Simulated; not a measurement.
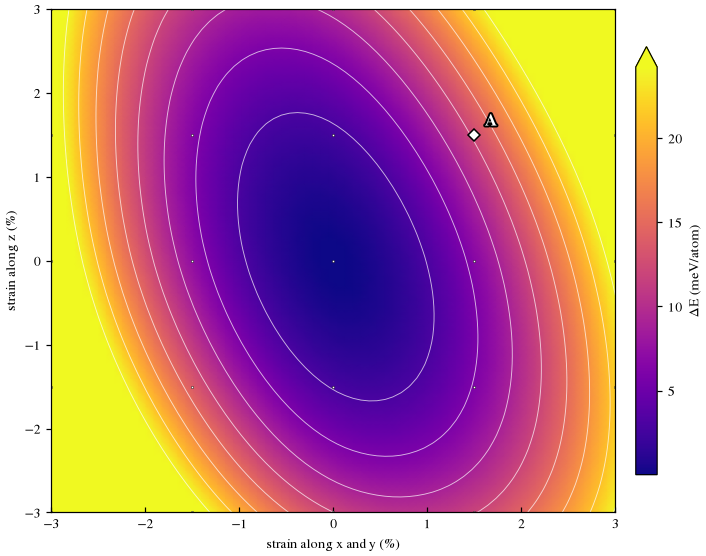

SrTiO3 (Pm-3m, No. 221; 5 atoms in the cell). The cell is strained homogeneously, by one strain along x and y and another along z, with fractional coordinates fixed (x, y and z along the cube axes). The first coordinate is: strain along x and y; the second: strain along z. The scan uses a 5 × 5 grid. Energies are in meV/atom, from the lowest grid point. The calculation used DFT PBE, scalar-relativistic, plane waves, PAW. Settings: cutoff 420 eV, k-mesh 8×8×8, gaussian smearing 0.05 eV, no spin polarisation.

The picture shows a smooth colour map with a few white contour lines, dots at the grid points, one colour for all values above the top of the scale, the point A. Between grid points the surface is interpolated.

**Is A at rest? If not, where is it pushed?**

A, at strain along x and y = 1.5 %, strain along z = 1.5 %, is not a stationary point. The computed force is 11 meV/atom for each 1 % towards smaller values of strain along x and y and 5.4 meV/atom for each 1 % towards smaller values of strain along z.
